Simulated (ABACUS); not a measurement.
C: single-point calculation (part 2 of 2)

Continued. System: C (P6₃/mmc, 4 atoms in the cell). Method: Kohn-Sham DFT of a periodic cell, PBE, PseudoDojo NC SR 0.4.1 PBE standard, no spin polarisation (ABACUS 3.10.1); cutoff 1115.67 eV, 12×12×7 k-mesh, fermi-dirac of 0.05 eV. The structure derives from an entry of the Crystallography Open Database.

Geometry of the input (Å; fractional positions):
```
2.5221  0.0000  0.0000
-1.2611  2.1842  0.0000
0.0000  0.0000  4.1186
C  0.6667  0.3333  0.9375
C  0.3333  0.6667  0.4375
C  0.6667  0.3333  0.5625
C  0.3333  0.6667  0.0625
```

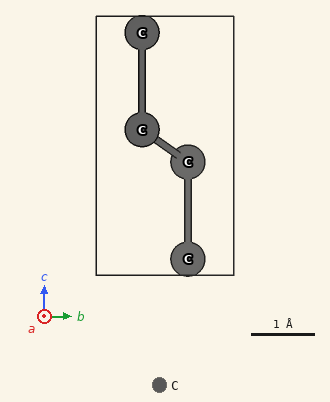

Figure 1. The structure as given in the input (ball-and-stick view of the cell of the calculation, along the a axis).

### What the program printed, continued
```
 -------------------------------------------
                                 init_chg = atomic

 PW ALGORITHM --------------- ION=   1  ELEC=   1--------------------------------

 Density error is 0.23460873048
                          Error Threshold = 0.01
----------------------------------------------------------
     Energy           Rydberg                 eV
----------------------------------------------------------
 E_KohnSham     -48.1291928404       -654.8312627703
 E_Harris       -47.2178165519       -642.4313522242
 E_Fermi        1.0358048294         14.0928476962
----------------------------------------------------------

 PW ALGORITHM --------------- ION=   1  ELEC=   2--------------------------------

 Density error is 0.0105394384514
                          Error Threshold = 0.0014663045655
----------------------------------------------------------
     Energy           Rydberg                 eV
----------------------------------------------------------
 E_KohnSham     -48.1408619288       -654.9900288627
 E_Harris       -47.9252857591       -652.0569646017
 E_Fermi        1.1052712191         15.0379864155
----------------------------------------------------------

 PW ALGORITHM --------------- ION=   1  ELEC=   3--------------------------------

 Density error is 0.00022160601295
                          Error Threshold = 6.58714903211e-05
----------------------------------------------------------
     Energy           Rydberg                 eV
----------------------------------------------------------
 E_KohnSham     -48.1425141060       -655.0125078876
 E_Harris       -48.1401486999       -654.9803248862
 E_Fermi        1.1224978269         15.2723664381
----------------------------------------------------------

 PW ALGORITHM --------------- ION=   1  ELEC=   4--------------------------------

 Density error is 2.40130252935e-05
                          Error Threshold = 1.38503758094e-06
----------------------------------------------------------
     Energy           Rydberg                 eV
----------------------------------------------------------
 E_KohnSham     -48.1425503131       -655.0130005105
 E_Harris       -48.1357926924       -654.9210583640
 E_Fermi        1.1216301519         15.2605611143
----------------------------------------------------------

 PW ALGORITHM --------------- ION=   1  ELEC=   5--------------------------------

 Density error is 3.68880626282e-07
                          Error Threshold = 1.50081408084e-07
----------------------------------------------------------
     Energy           Rydberg                 eV
----------------------------------------------------------
 E_KohnSham     -48.1425542587       -655.0130541928
 E_Harris       -48.1427449206       -655.0156482809
 E_Fermi        1.1223543756         15.2704146834
----------------------------------------------------------

 PW ALGORITHM --------------- ION=   1  ELEC=   6--------------------------------

 Density error is 5.73409638629e-09
                          Error Threshold = 2.30550391426e-09
----------------------------------------------------------
     Energy           Rydberg                 eV
----------------------------------------------------------
 E_KohnSham     -48.1425544247       -655.0130564509
 E_KS(sigma->0) -48.1425544247       -655.0130564509
 E_Harris       -48.1426763071       -655.0147147466
 E_band         5.1486034397         70.0503435217
 E_one_elec     16.3577578591        222.5587133884
 E_Hartree      3.9371111386         53.5671451447
 E_xc           -17.3639267838       -236.2483439148
 E_Ewald        -51.0734966386       -694.8905710691
 E_entropy(-TS) -0.0000000000        -0.0000000000
 E_descf        0.0000000000         0.0000000000
 E_exx          0.0000000000         0.0000000000
 E_Fermi        1.1223457627         15.2702974994
----------------------------------------------------------

 charge density convergence is achieved
 final etot is -655.01305645 eV
 EFERMI = 15.270297499 eV
The vacuum level is 11.060297083 eV

 STATE ENERGY(eV) AND OCCUPATIONS    NSPIN == 1
 1/76 kpoint (Cartesian) = 0.0000 0.0000 0.0000 (487 pws)
       1       -8.15325     0.00198413
       2       -2.30619     0.00198413
       3     -0.0639444     0.00198413
       4        10.3636     0.00198413
       5        10.3636     0.00198413
       6        13.1967     0.00198413
       7        13.6506     0.00198413
       8        13.6506     0.00198413
       9        18.4442    5.36036e-31
      10        18.4442    5.36036e-31
      11        19.5182    2.51539e-40
      12        21.3371    3.99637e-56

 2/76 kpoint (Cartesian) = -0.033041 0.019076 0.0000 (493 pws)
       1       -7.98312      0.0119048
       2       -2.15317      0.0119048
       3      0.0927431      0.0119048
       4        9.51349      0.0119048
       5        10.0158      0.0119048
       6        12.9163      0.0119048
       7        12.9383      0.0119048
       8        13.3425      0.0119048
       9        18.5637    2.95091e-31
      10        18.9004    3.50484e-34
      11        19.8207    3.56083e-42
      12        21.8867    4.03928e-60

 3/76 kpoint (Cartesian) = -0.066082 0.038153 0.0000 (492 pws)
       1       -7.47475      0.0119048
       2       -1.69563      0.0119048
       3       0.550055      0.0119048
       4        7.52821      0.0119048
       5        9.22061      0.0119048
       6        11.2567      0.0119048
       7        12.1582      0.0119048
       8        12.6208      0.0119048
       9        18.5877    1.82613e-31
      10        19.9295    4.04067e-43
      11        20.4251    2.00206e-47
      12        23.1583    3.63979e-71

 4/76 kpoint (Cartesian) = -0.099124 0.057229 0.0000 (490 pws)
       1       -6.63537      0.0119048
       2      -0.938860      0.0119048
       3        1.24505      0.0119048
       4        5.19673      0.0119048
       5        8.35689      0.0119048
       6        9.20128      0.0119048
       7        11.0345      0.0119048
       8        11.8182      0.0119048
       9        18.4280    4.44786e-30
      10        20.9322    7.88542e-52
      11        21.0559    6.64677e-53
      12        23.6872    9.27462e-76

 5/76 kpoint (Cartesian) = -0.13216 0.076305 0.0000 (495 pws)
       1       -5.48310      0.0119048
       2       0.104371      0.0119048
       3        1.67137      0.0119048
       4        3.35614      0.0119048
       5        7.09188      0.0119048
       6        7.64573      0.0119048
       7        9.67955      0.0119048
       8        11.1477      0.0119048
       9        18.2021    4.07551e-28
      10        21.5518    3.27655e-57
      11        21.6295    6.92135e-58
      12        22.8858    8.48397e-69

 6/76 kpoint (Cartesian) = -0.16521 0.095382 0.0000 (505 pws)
       1       -4.07971      0.0119048
       2       0.145431      0.0119048
       3        1.39304      0.0119048
       4        3.75328      0.0119048
       5        5.11759      0.0119048
       6        7.18986      0.0119048
       7        8.33744      0.0119048
       8        10.7147      0.0119048
       9        18.0090    1.94016e-26
      10        21.8077    1.96198e-59
      11        22.0379    1.96534e-61
      12        22.1337    2.89003e-62

[... levels at 70 further k points ...]

------------------------------------------------------------------------------------------
 TOTAL-FORCE (eV/Angstrom)
------------------------------------------------------------------------------------------
                        C1         0.0000000000         0.0000000000        -0.0428323660
                        C2         0.0000000000         0.0000000000        -0.0428323660
                        C3         0.0000000000         0.0000000000         0.0428323660
                        C4         0.0000000000         0.0000000000         0.0428323660
------------------------------------------------------------------------------------------

----------------------------------------------------------------
 TOTAL-STRESS (KBAR)
----------------------------------------------------------------
       -50.5540465327        -0.0000000000         0.0000000000
         0.0000000000       -50.5540465320         0.0000000000
         0.0000000000         0.0000000000       198.0723877008
----------------------------------------------------------------
 TOTAL-PRESSURE: 32.321432 KBAR

 --------------------------------------------
 !FINAL_ETOT_IS -655.0130564508698399 eV
 --------------------------------------------
```

### Standard output
```
ABACUS v3.10.1

,OpenMP thread number: 1,Total thread number: 4,Local thread limit: 192
               Atomic-orbital Based Ab-initio Computation at UStc

 UNIFORM GRID DIM        : 27 * 27 * 45
 UNIFORM GRID DIM(BIG)   : 27 * 27 * 45
 ---------------------------------------------------------
 Self-consistent calculations for electrons
 ---------------------------------------------------------
 SPIN    KPOINTS         PROCESSORS  THREADS
 1       76              4           4
 ---------------------------------------------------------
 Use plane wave basis
 ---------------------------------------------------------
 ELEMENT NATOM       XC
 C       4
 ---------------------------------------------------------
 Initial plane wave basis and FFT box
 ---------------------------------------------------------
 -------------------------------------------
 SELF-CONSISTENT :
 -------------------------------------------
 START CHARGE      : atomic
 ITER       ETOT/eV          EDIFF/eV         DRHO
 DA1     -6.54831263e+02   0.00000000e+00   2.3461e-01
 DA2     -6.54990029e+02  -1.58766092e-01   1.0539e-02
 DA3     -6.55012508e+02  -2.24790249e-02   2.2161e-04
 DA4     -6.55013001e+02  -4.92622950e-04   2.4013e-05
 DA5     -6.55013054e+02  -5.36822464e-05   3.6888e-07
 DA6     -6.55013056e+02  -2.25810068e-06   5.7341e-09
----------------------------------------------------------------
 TOTAL-STRESS (KBAR)
----------------------------------------------------------------
       -50.5540465327        -0.0000000000         0.0000000000
         0.0000000000       -50.5540465320         0.0000000000
         0.0000000000         0.0000000000       198.0723877008
----------------------------------------------------------------
 TOTAL-PRESSURE: 32.321432 KBAR
```
